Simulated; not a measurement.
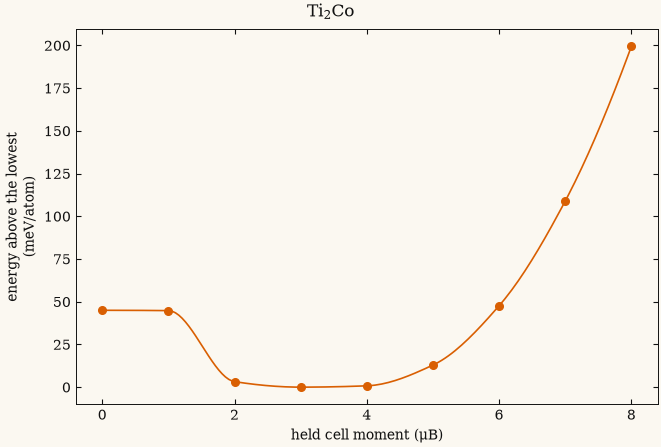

Plotted: energy above the lowest against held cell moment for Ti₂Co, space group Fd-3m (No. 227).

Starting cell:
```cif
data_structure
_symmetry_space_group_name_H-M 'P 1'
_symmetry_Int_Tables_number 1
_cell_length_a 4.7588
_cell_length_b 4.7588
_cell_length_c 4.7588
_cell_angle_alpha 60.000
_cell_angle_beta 60.000
_cell_angle_gamma 60.000
_cell_volume 76.21
loop_
_atom_site_label
_atom_site_type_symbol
_atom_site_fract_x
_atom_site_fract_y
_atom_site_fract_z
_atom_site_occupancy
Ti1 Ti 0.12500 0.12500 0.12500 1
Ti2 Ti 0.62500 0.12500 0.12500 1
Ti3 Ti 0.12500 0.12500 0.62500 1
Ti4 Ti 0.12500 0.62500 0.12500 1
Co1 Co 0.50000 0.50000 0.50000 1
Co2 Co 0.75000 0.75000 0.75000 1
```

Computed with an electronic-structure code: fixed-spin-moment curve at fixed atoms: the total collinear moment of the cell is held, energies count from the lowest point of the curve, pressure is positive in compression; plane-wave DFT of a periodic cell. Level: r2SCAN, collinear spin.

```csv
setting,value
cell charge,0 e
exact exchange fraction,0
potentials,PAW default
wave cutoff,500 eV
k mesh,10x10x10
k shift,none
occupation rule,Gaussian
occupation width,0.1 eV
```

From this curve and the settings, what does the calculation give for the pressure and largest site moment at the same points?

The pressure rises from 19.3 GPa at held cell moment 0 μB to 33.0 GPa at 8 μB. The largest site moment rises from 0.000 μB at held cell moment 0 μB to 1.968 μB at 8 μB.

```csv
held cell moment (μB),pressure (GPa),largest site moment (μB)
0,19.3,0.000
1,20.4,0.265
2,23.3,1.442
3,23.7,1.449
4,24.9,1.449
5,26.6,1.591
6,28.3,1.742
7,30.4,1.864
8,33.0,1.968
```

Limits of the calculation: one run started without moments; not tested for a lower state.

Timing: 9 timed runs behind this (r2SCAN single point; inputs of 6 atoms) took 22 to 61 s of wall time each (median 49 s), on one thread of Intel Xeon Platinum 8488C (Sapphire Rapids). Launch command: `dft run input.yaml --threads 1 --pin off --max-ram 2560MiB --backend cpu --events-out ev --progress --plain --runs-dir out`. The hosts were shared, so the times are rough. The program was a development build.
